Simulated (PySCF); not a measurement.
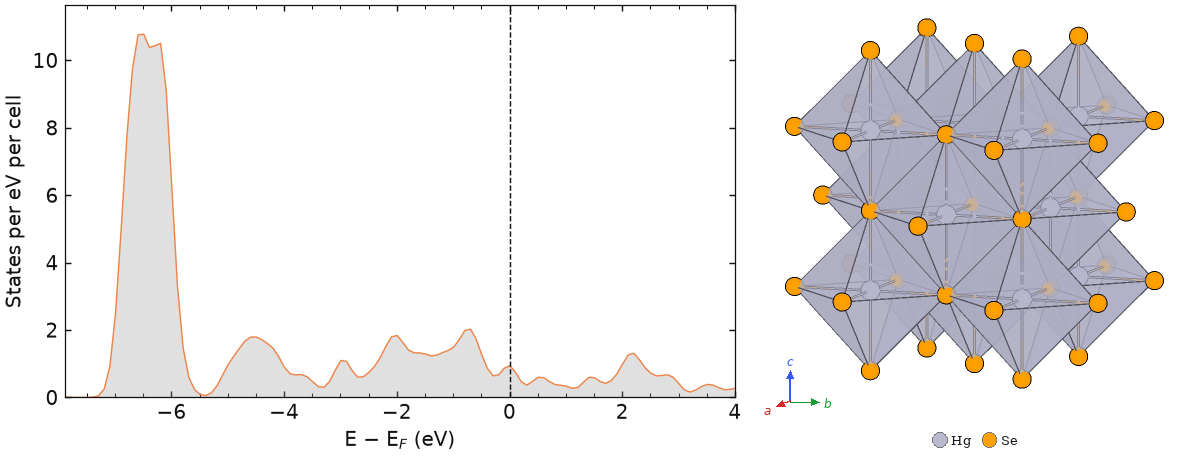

Density of states, beside the structure. Energies are counted from the Fermi level.

System: rocksalt HgSe, space group Fm-3m (No. 225), 2 atoms in the primitive cell; cubic a = 5.809 Å.

Computed with PySCF 2.14.0: PBE, DZVP-MOLOPT-SR/GTH-PBE (potentials made for PBE), no spin polarisation, no spin-orbit coupling, 8×8×8 k mesh in the self-consistent step, Fermi-Dirac smearing of 0.05 eV.

Question: What is the density of states at the Fermi level?

Answer: It is a metal. The density of states is about 0.87 per eV and cell at the Fermi level (mean within 0.1 eV) and changes fast nearby: within 0.3 eV it runs from 0.37 to 0.94 per eV and cell.

The density of states was taken with a broadening of 0.15 eV. The basis of atomic orbitals isn't converged, which shifts gaps and empty levels. Spin-orbit coupling is left out, which matters for Hg and Se. The usual form of HgSe is zincblende.

The PySCF run behind this (2 atoms in its input) took 2.8 min on 4 threads of Intel Xeon Platinum 8581C (Emerald Rapids). The host was shared with other jobs, which can slow a run.
